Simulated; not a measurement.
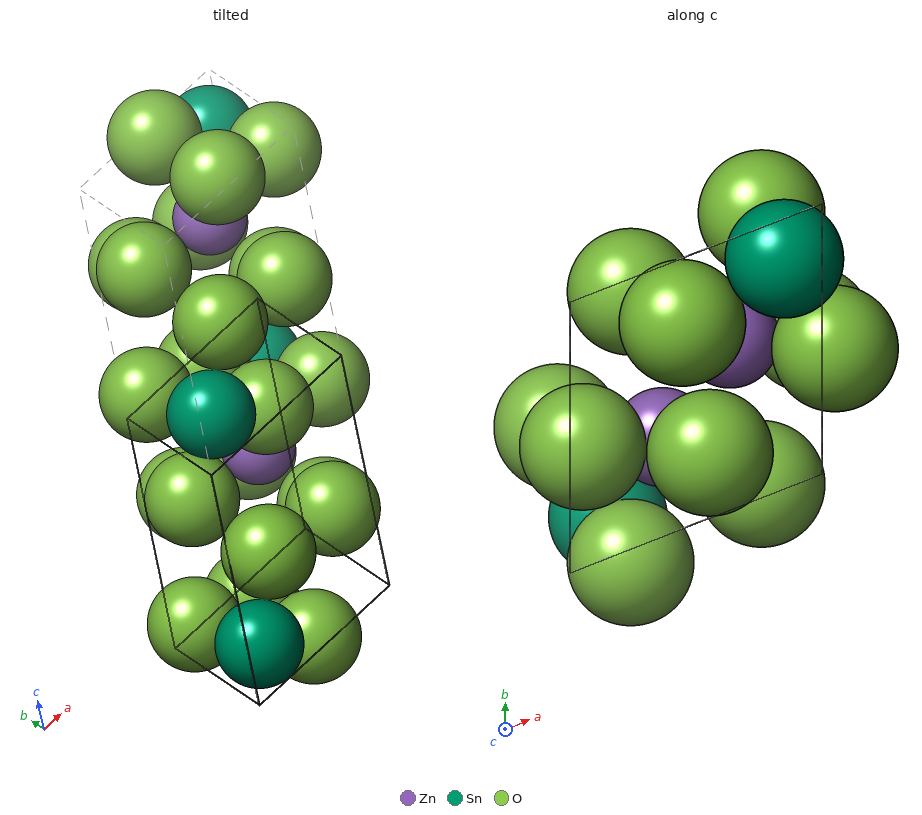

Shown here is a space-filling view of the crystal, taken slightly off an axis and along the c axis. Shown are 1×1×2 repeats of the simulation cell, one of them outlined in solid lines.

Full input:
```yaml
crystal:
  lattice:
    - [2.6455218453, 1.5273927495, 4.8307690557]
    - [-2.6455218453, 1.5273927495, 4.8307690557]
    - [0.0, -3.0547854991, 4.8307690557]
  atoms:
    - { symbol: Zn, position: [0.3663585559, 0.3663585559, 0.3663585559] }
    - { symbol: Zn, position: [0.6336414441, 0.6336414441, 0.6336414441] }
    - { symbol: Sn, position: [0.1501688642, 0.1501688642, 0.1501688642] }
    - { symbol: Sn, position: [0.8498311358, 0.8498311358, 0.8498311358] }
    - { symbol: O, position: [0.0505505874, 0.4454694453, 0.7597792595] }
    - { symbol: O, position: [0.7597792595, 0.0505505874, 0.4454694453] }
    - { symbol: O, position: [0.4454694453, 0.7597792595, 0.0505505874] }
    - { symbol: O, position: [0.9494494126, 0.5545305547, 0.2402207405] }
    - { symbol: O, position: [0.5545305547, 0.2402207405, 0.9494494126] }
    - { symbol: O, position: [0.2402207405, 0.9494494126, 0.5545305547] }
basis:
  ecutwfc: 420
kpoints:
  mp_grid: { grid: [6, 6, 6] }
hamiltonian:
  xc: pbe
scf:
  occupations: { method: gaussian, width: 0.05 }
output:
  forces: true
  stress: true
  eigenvalues: true
  write_density: true
  write_potential: true
  elf: true
  volumetric_format: npy
```
Run as:
```sh
dft run input.yaml --threads 2 --pin off --max-ram 5120MiB --backend cpu --events-out ev --progress --plain --runs-dir out
```

All computed values are from DFT PBE, scalar-relativistic, plane waves, PAW. Settings: wavefunction cutoff 420 eV, the zone sampled with 6×6×6 points, Gaussian smearing of 0.05 eV, no spin polarisation.

### What does the calculation say: metal or gapped?

A semiconductor at this level, with a gap of 1.49 eV on the k-mesh (the true edges may lie between mesh points, so the gap can be somewhat smaller).

### What is the computed pressure?

The computed pressure is 3.3 GPa (compressed: it would expand). The stress isn't hydrostatic: its largest component is 5.4 GPa in size.

Its origin is a structure listed in the Materials Project. The cell was then strained or its atoms displaced on purpose. It was the input of a calculation with the program.

The PBE single point behind this (10 atoms in its input) took 14 s of wall time on 2 threads of Intel Xeon at 2.7 GHz, with a peak memory of 0.56 GiB. The host was shared with other jobs. The program was a development build.
